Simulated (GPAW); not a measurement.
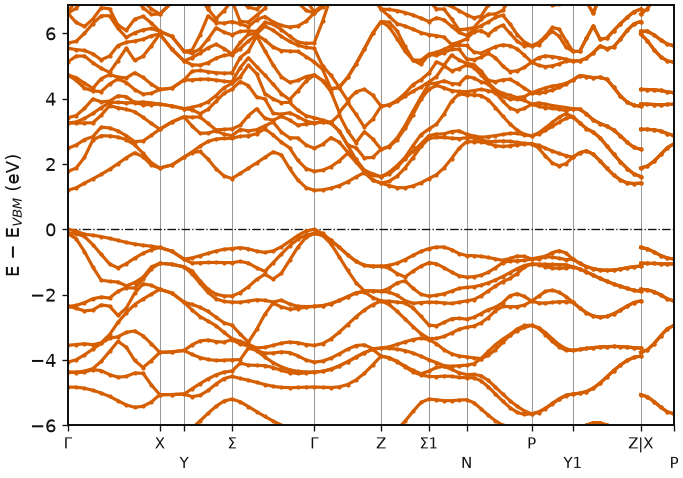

Band structure. Energies are counted from the top of the valence band.

Calculation on chalcopyrite-type ZnSiP₂, space group I-42d (No. 122), 8 atoms in the primitive cell; a = 5.373 Å, c = 10.460 Å (tetragonal axes).

Computed with GPAW: LDA, the program's PAW data sets (release 1.2.1) made for this functional, no spin polarisation, no spin-orbit coupling, 5×5×5 k mesh, 600 eV cutoff.

Metal, semiconductor or insulator, and what is the gap?

The bands leave a gap. The gap along this path is 1.19 eV and direct: both edges lie at Γ.

How much do the top valence band and the lowest conduction band disperse along the path?

The top valence band spans 1.3 eV and the lowest conduction band 1.5 eV.

What are the direct gaps at N, Σ1 and Σ?

The direct gaps are 3.48 eV at N, 2.14 eV at Σ1 and 2.14 eV at Σ.

LDA, GGA and most meta-GGA functionals understate gaps. The cell is a database's computed one. In reduced coordinates of the cell that was run, X is (0, 0, 0.5), Y is (−0.132, 0.132, 0.5), Σ is (−0.316, 0.316, 0.316), Z is (0.5, 0.5, −0.5), Σ1 is (0.316, 0.684, −0.316), N is (0, 0.5, 0), P is (0.25, 0.25, 0.25) and Y1 is (0.5, 0.5, −0.132).

Run time: a run of the LDA band structure behind this (8 atoms in its input) took 14 min (wall time) on one thread of Arm Neoverse V1. The host was shared with other jobs, which can slow a run.
